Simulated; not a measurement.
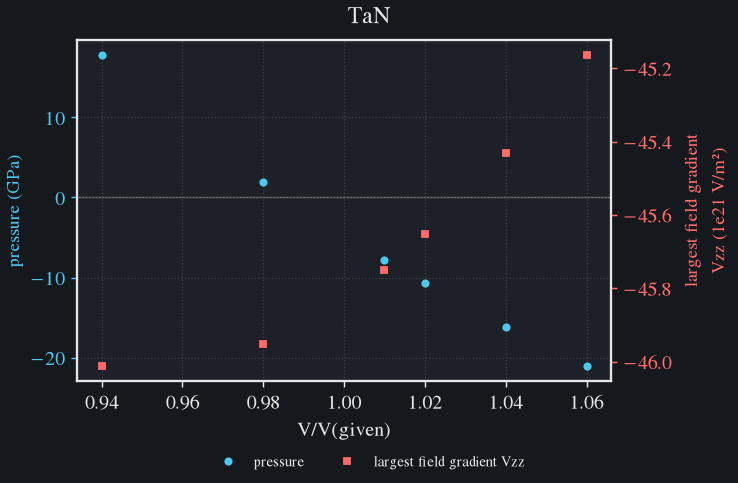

Plotted: pressure and largest field gradient Vzz against V/V(given) for TaN, space group P6/mmm (No. 191).

Starting cell:
```
CELL_PARAMETERS angstrom
5.18500 0.00000 0.00000
-2.59250 4.49030 0.00000
0.00000 0.00000 2.90800
ATOMIC_POSITIONS crystal
Ta 0.00000 0.00000 0.00000
Ta 0.33333 0.66667 0.50000
Ta 0.66667 0.33333 0.50000
N 0.50000 0.00000 0.00000
N 0.50000 0.50000 0.00000
N 0.00000 0.50000 0.00000
```

Method: periodic Kohn-Sham DFT of a crystal at fixed atoms, scaled to the stated factor times the given cell; pressure positive in compression. Level: LDA.

method frozen-core PAW; relativity scalar; k mesh 5×5×8; occupations Fermi–Dirac; smearing width 0.03 eV; wave cutoff 420 eV; PAW set soft_2.

V(given) is 11.28 Å³/atom.

The points at V/V(given) 0.96 and 0.99 are left out of the plot. What values does the calculation give there?

| V/V(given) | pressure (GPa) | largest field gradient Vzz (1e21 V/m²) |
| --- | --- | --- |
| 0.96 | 9.4 | −46.012 |
| 0.99 | −1.5 | −45.898 |

Caveats: PAW files made with PBE; field gradient without spin-orbit coupling on heavy atoms; no gap: field gradients move with the k mesh; no spin-orbit coupling on heavy atoms; the atomic fractions, and in a volume scan the shape, are frozen while scaling, which makes layered, chain and framework solids too stiff.

Cost: 8 timed runs behind this (inputs of 6 atoms) took 1.9 to 2.2 s of wall time each (median 2 s), on 2 threads of Intel Xeon 6975P-C (Granite Rapids). Launch command: `dft run input.yaml --threads 2 --pin off --max-ram 8192MiB --backend cpu --events-out ev --progress --plain --runs-dir out`. The hosts were shared, so the times are rough. The program was a development build.
